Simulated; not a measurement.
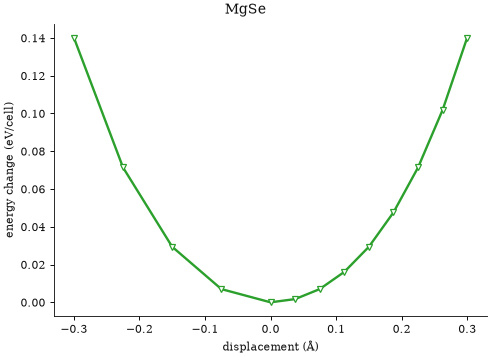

The plot gives the computed energy change against displacement for MgSe, space group Fm-3m (No. 225).

Structure:
```
CELL_PARAMETERS angstrom
0.00000 2.72550 2.72550
2.72550 0.00000 2.72550
2.72550 2.72550 0.00000
ATOMIC_POSITIONS crystal
Mg 0.00000 0.00000 0.00000
Se 0.50000 0.50000 0.50000
```

Method: all atoms of one element of a crystal moved along a line, all else fixed, by plane-wave density functional theory with PAW datasets, free energies less that of the undisturbed cell, pressure positive in compression; scalar-relativistic. Level: r2SCAN, no spin polarisation.

wave cutoff 500 eV; k mesh 8×8×8; occupations Gaussian; smearing width 0.05 eV; k shift (0, 0, 0) (mesh steps); start as given; moved element Se; direction (0, 0, −1) (Cartesian unit vector).

The points at displacement −0.225, −0.075, 0.15 and 0.3 follow from computed ones by symmetry.

From this curve and the settings, what does the calculation give for the force along the direction (sum over moved atoms), pressure and gap on the k mesh at the same points?

The force along the direction (sum over moved atoms) falls from 1.14 eV/Å at displacement −0.3000 Å to −1.14 eV/Å at 0.3000 Å, and changes sign near 0.000 Å. The pressure goes from 3.359 GPa at displacement −0.3000 Å to 3.359 GPa at 0.3000 Å, not monotonically, with a low of 0.789 GPa at 0.0000 Å. The gap on the k mesh stays open and runs from 2.535 eV at displacement −0.3000 Å to 2.535 eV at 0.3000 Å, with its least value, 2.498 eV, at 0.0000 Å.

```csv
displacement (Å),force along the direction (sum over moved atoms) (eV/Å),pressure (GPa),gap on the k mesh (eV)
-0.3000,1.14,3.359,2.535
-0.2250,0.72,2.193,2.519
-0.1500,0.42,1.399,2.507
-0.0750,0.19,0.939,2.500
0.0000,0.00,0.789,2.498
0.0375,-0.09,0.826,2.499
0.0750,-0.19,0.939,2.500
0.1125,-0.30,1.130,2.503
0.1500,-0.42,1.399,2.507
0.1875,-0.56,1.752,2.512
0.2250,-0.72,2.193,2.519
0.2625,-0.91,2.726,2.526
0.3000,-1.14,3.359,2.535
```

Limits of the calculation: reference crystal is not relaxed.

Time and hardware: 8 of the runs behind this (r2SCAN single point; inputs of 2 atoms) took 4.3 to 9.4 s of wall time each (median 6.9 s), on one thread of Arm Neoverse V1 or Arm Neoverse V2. Launch command: `dft run input.yaml --threads 1 --pin off --max-ram 2560MiB --backend cpu --events-out ev --progress --plain --runs-dir out`. The hosts were shared with other jobs. The program was a development build.
